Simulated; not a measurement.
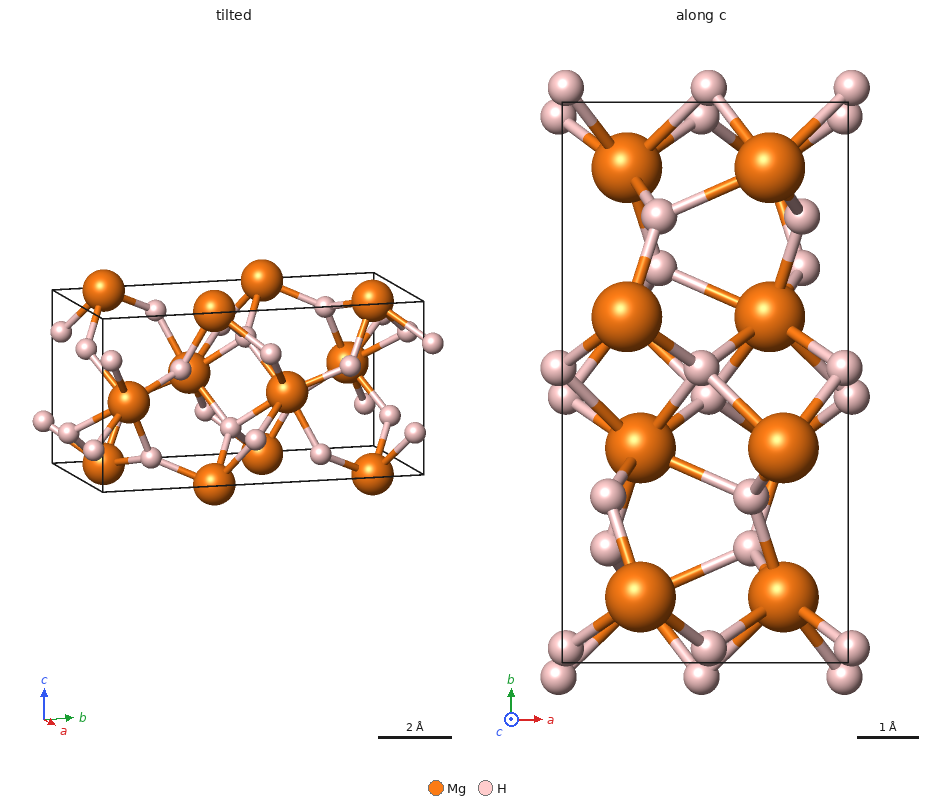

Shown here is a ball-and-stick view of the crystal, taken slightly off an axis and along the c axis. Thin lines show the conventional unit cell, with boundary atoms drawn in all their periodic places.

MgH2, space group Pbca (No. 61), a = 4.742 Å, b = 9.294 Å, c = 4.869 Å, α = 90.00°, β = 90.00°, γ = 90.00°. The structure comes from a structure listed in the Materials Project. Earlier steps of the study may have refined or changed the cell and positions. It was the input of a calculation with the program.

This one geometry was computed with an electronic-structure code (DFT, plane waves, PAW) at four levels of theory: PBE0, HSE06, r2SCAN and PBE. It was relaxed beforehand with r2SCAN.

### How does the band gap change with the level of theory?

PBE: a gap of 2.03 eV, direct; r2SCAN: a gap of 2.59 eV, direct; HSE06: a gap of 2.96 eV, direct; PBE0: a gap of 3.67 eV, direct.

### Collect the results in a table.

| level | cutoff (eV) | k-mesh of the run's cell | gap (eV) | pressure (GPa) |
| --- | --- | --- | --- | --- |
| PBE0 | 420 | 4×2×4 | 3.67 | 0.1 |
| HSE06 | 420 | 4×2×4 | 2.96 | 0.1 |
| r2SCAN | 500 | 6×4×6 | 2.59 | 0.0 |
| PBE | 420 | 6×4×6 | 2.03 | 1.2 |

Gaps are taken on the k-mesh, the band path or extra points of each run.

Wall-clock times with 24 atoms in the input: r2SCAN single point, 11 s; PBE band structure, 21 s; HSE06 single point, 56 s; PBE0 single point, 63 s. They ran on one NVIDIA H100 GPU, with 4 threads of AMD EPYC 7R13 (Zen 3). Each time covers all that its run computed. The hosts were shared, so the times are rough. The program was a development build.
